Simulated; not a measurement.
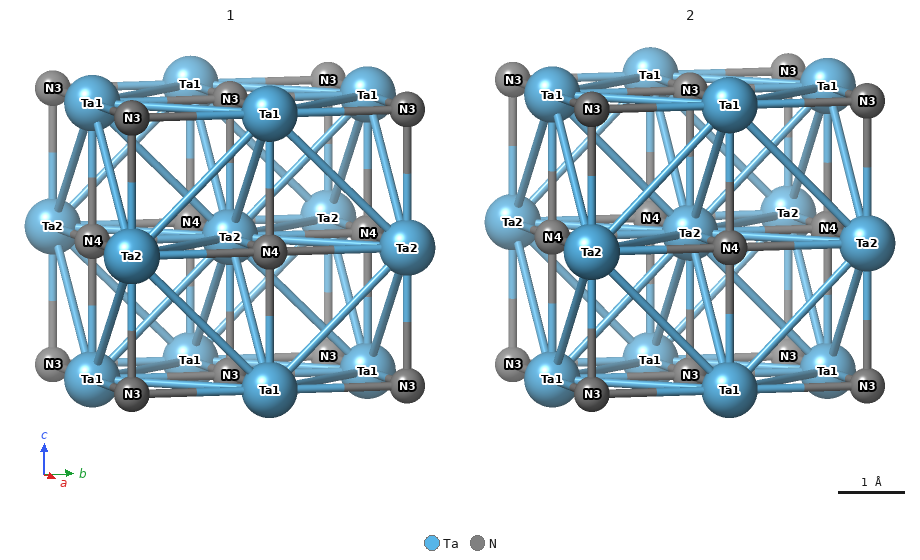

Two geometries of crystalline TaN (set up in Fm-3m): one is the relaxed structure, the other was perturbed away from it. Style: ball-and-stick. Shown: the conventional cell (2 times the calculation's cell), slightly off an axis. Lengths and directions refer to the drawn axes.

The calculation used an electronic-structure code, DFT r2SCAN, scalar-relativistic, plane waves, PAW. (plane-wave cutoff 500 eV; k-point mesh 16 × 16 × 12; occupations gaussian; smearing width 0.1 eV; no spin polarisation)

**Which one is perturbed?**

Structure 1 is the perturbed one. Strain along c alone, −3.0 %, is applied. Symmetry leaves the atoms no freedom, so this is a single point. Among the bonded contacts that change: N–Ta 2.198 → 2.132 to 2.198 Å, Ta–Ta 3.109 → 3.063 to 3.109 Å. The space group (tolerance 0.01 Å) goes from Fm-3m (No. 225) to I4/mmm (No. 139). It costs 23.8 meV per atom. The pressure goes from 0.0 to 12.2 GPa. The principal stresses (compression positive) are 26.4 GPa along c and 5.1 GPa across it. All forces vanish by symmetry.

Timing: of two of the runs behind this (r2SCAN single point; inputs of 4 atoms), the shorter took 20 s of wall time and the longer 47 s, on one thread of Arm Neoverse V2 or Intel Xeon 6975P-C (Granite Rapids). The hosts were shared, so the times are rough. The program was a development build.
